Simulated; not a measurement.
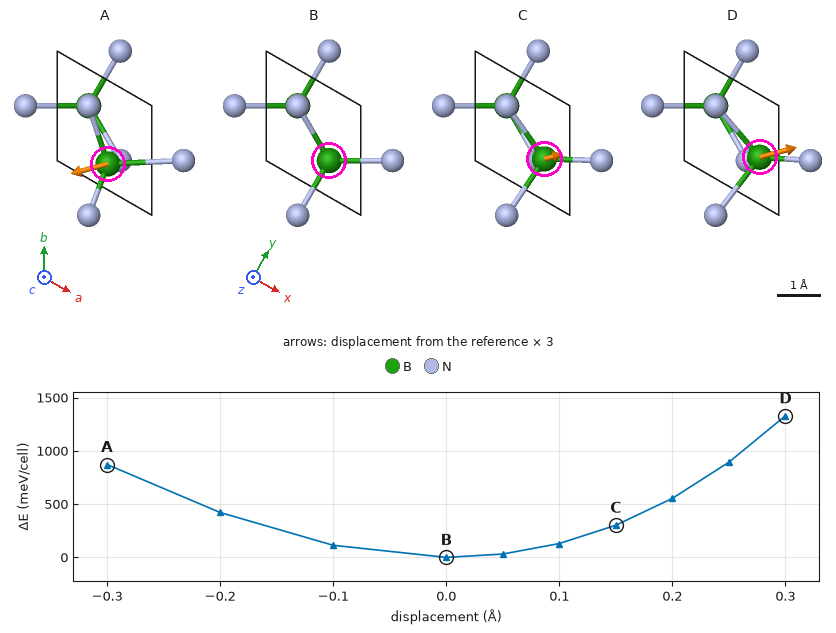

Energy scan for crystalline BN (P6_3mc), in which a B atom (one in each cell of 4 atoms) is moved along Cartesian [1 1 0], all else fixed. The lettered frames are marked on the plot. A ball-and-stick model of the cell of the calculation, seen along the c axis. The ringed atoms are those of the scanned coordinate. Orange arrows: displacements from the reference.

Level of theory: DFT PBE, scalar-relativistic, plane waves, PAW. Settings: plane-wave cutoff 420 eV; k-point mesh 12 × 12 × 6; occupations gaussian; smearing width 0.05 eV; no spin polarisation. Energies (free energies at the smearing named) are counted from the relaxed crystal.

### Describe the profile.

Of the computed points the lowest is at the displacement 0.00 Å, 0 meV/cell. A fit over the points gives a curvature at zero of about 24 eV/Å². The well is lopsided: at ±0.30 Å the energy is 1.5 times higher on the positive side. At the highest point the shortest interatomic distance is 1.30 Å, against 1.57 Å in the reference. The distortion takes the space group from P6_3mc to P1.

The computed points:

```csv
displacement (Å),ΔE (meV/cell)
−0.30,873
−0.20,422
−0.10,114
0.00,0
0.05,32
0.10,130
0.15,302
0.20,554
0.25,894
0.30,1330
```

Time and hardware: 10 of the runs behind this (PBE single point; inputs of 4 atoms) took 1.5 to 19 s of wall time each (median 13 s), on 1 to 2 threads of Arm Neoverse V1 or Intel Xeon Platinum 8259CL (Skylake/Cascade Lake). The hosts were shared with other jobs. The program was a development build.
